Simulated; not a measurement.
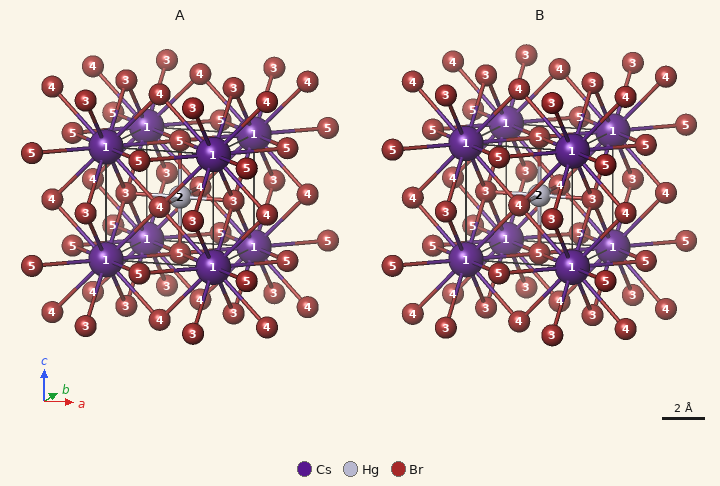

Two geometries of solid CsHgBr$_{3}$ (set up in Pm-3m): one is the relaxed structure, the other was perturbed away from it. The picture is a ball-and-stick view of the cell of the calculation, seen slightly off an axis.

These are results of an electronic-structure code, DFT PBEsol, scalar-relativistic, plane waves, PAW, not measurements. (plane-wave cutoff 420 eV; k-point mesh 6 × 6 × 6; occupations gaussian; smearing width 0.1 eV; no spin polarisation)

Q: Which one is perturbed?

A: Structure B is the perturbed one. Uniaxial strain along c, +3.0 %, is applied. The a and b axes and the atoms are relaxed. The energy rises by 2.8 meV per atom. Pressure: 0.0 GPa before, −0.3 GPa after. The principal stresses (compression positive) are −0.9 GPa along c and none across it. Cell: a = b 5.534 → 5.487 Å (−0.9 %), c 5.534 → 5.700 Å (+3.0 %). Volume +1.2 %. No atom moves by more than 0.005 Å relative to the cell. Some distances before and after: Br–Hg 2.767 → 2.743 to 2.850 Å, Br–Cs 3.913 → 3.880 to 3.956 Å. The space group (tolerance 0.01 Å) goes from Pm-3m (No. 221) to P4/mmm (No. 123).

Wall-clock times with 5 atoms in the input, where recorded: PBEsol single point, 6.3 s on one thread of Arm Neoverse V1; PBEsol cell relaxation, 23 s on one thread of Intel Xeon 6975P-C (Granite Rapids). Each time covers all that its run computed. The hosts were shared with other jobs. The program was a development build.
